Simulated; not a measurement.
Consider MnO.

```yaml
crystal:
  lattice:
    - [3.37170, 0.00000, 0.00000]
    - [-1.68585, 2.91998, 0.00000]
    - [0.00000, 0.00000, 5.38550]
  atoms:
    - { symbol: Mn, position: [0.33333, 0.66667, 0.01096] }
    - { symbol: Mn, position: [0.66667, 0.33333, 0.51096] }
    - { symbol: O, position: [0.33333, 0.66667, 0.37547] }
    - { symbol: O, position: [0.66667, 0.33333, 0.87547] }
```

Space group P6₃mc; not relaxed (largest force 0.6 eV/Å); computed pressure about 6 GPa in this cell.

Computed with DFT PBE, spin-orbit coupling, plane waves, PAW.

Question: What can the converged valence pseudo-density and electron localisation function tell about the bonding?

Answer: Mn–O (1.96 Å): the density is about 0.66 e/Å³ at the midpoint; the ELF peaks at about 0.85 in the valence shell of O, 0.6 Å from its nucleus, and is about 0.15 at the midpoint (no shared electron pair shows on this line).
Mn–O (2.08 Å): ρ is about 0.5 e/Å³ halfway; the ELF peaks at about 0.85 in the valence shell of O, 0.6 Å from its nucleus, and is about 0.15 at the midpoint; no localised pair shows between them.

Question: Metal or insulator at this level of theory?

Answer: It has no gap at the Fermi level in this calculation; for some compounds with open d or f shells that is a failure of the functional, or of the magnetic order tried, and not a property.

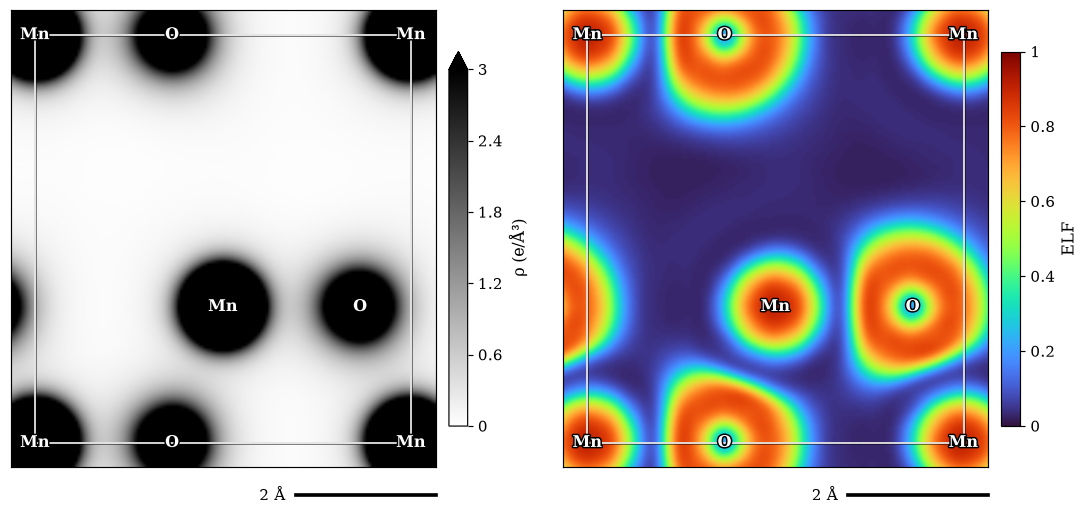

Computed valence pseudo-density and electron localisation function on the (110) plane of the calculation cell, in this order. 

The density is the valence pseudo-density of a PAW calculation; it isn't the true density close to the nuclei.

Timing: the PBE single point with spin-orbit coupling behind this (4 atoms in its input) took 9.5 min on one thread of Arm Neoverse V1, with a peak memory of 1.6 GiB. Launch command: `dft run input.yaml --threads 1 --pin off --max-ram 2560MiB --backend cpu --events-out ev --progress --plain --runs-dir out`. The host was shared, and the program was a development build.
